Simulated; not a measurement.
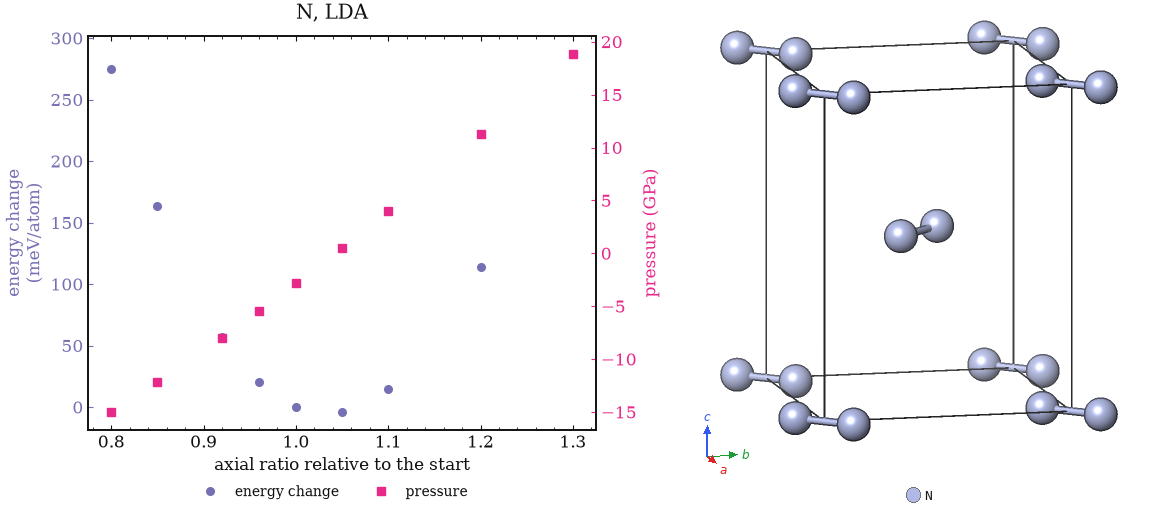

The plot gives the computed energy change and pressure against relative axial ratio for N, space group P4_2/mnm (No. 136). The cell is drawn beside the plot.

Starting cell:
```
CELL_PARAMETERS angstrom
4.08406 0.00000 0.00000
0.00000 4.08406 0.00000
0.00000 0.00000 5.34591
ATOMIC_POSITIONS crystal
N 0.90428 0.90428 0.00000
N 0.59572 0.40428 0.50000
N 0.09572 0.09572 0.00000
N 0.40428 0.59572 0.50000
```

Calculation: deformation of a crystal at fixed volume, lengths along the axis scaled against those across it, fractional coordinates fixed, by plane-wave density functional theory with PAW datasets, free energies less that of the undisturbed cell, pressure positive in compression; scalar-relativistic. Level: LDA, no spin polarisation.

```json
{"setting": "wave cutoff", "value": "420 eV"}
{"setting": "k mesh", "value": "6×6×6"}
{"setting": "occupations", "value": "Gaussian"}
{"setting": "smearing width", "value": "0.05 eV"}
{"setting": "k shift", "value": "(0, 0, 0) (mesh steps)"}
{"setting": "start", "value": "as given"}
{"setting": "path", "value": "tetragonal"}
{"setting": "axis direction", "value": "(0, 0, 1) (Cartesian unit vector)"}
```

Q: Where is the energy change lowest, and are there other minima?

A: The lowest computed point is at relative axial ratio 1.05 (−4 meV/atom), and no other minimum shows.

Q: What does the pressure do across the range?

A: It rises from −15.0 GPa at relative axial ratio 0.80 to 18.9 GPa at 1.30, and changes sign near 1.04.

Limits of the calculation: reference crystal is not relaxed; the atomic fractions, and in a volume scan the shape, are frozen while scaling, which makes layered, chain and framework solids too stiff.

Time and hardware: 9 of the runs behind this (LDA single point; inputs of 4 atoms) took 3.6 to 4 s of wall time each (median 3.8 s), on one thread (processor not recorded). The program was a development build.
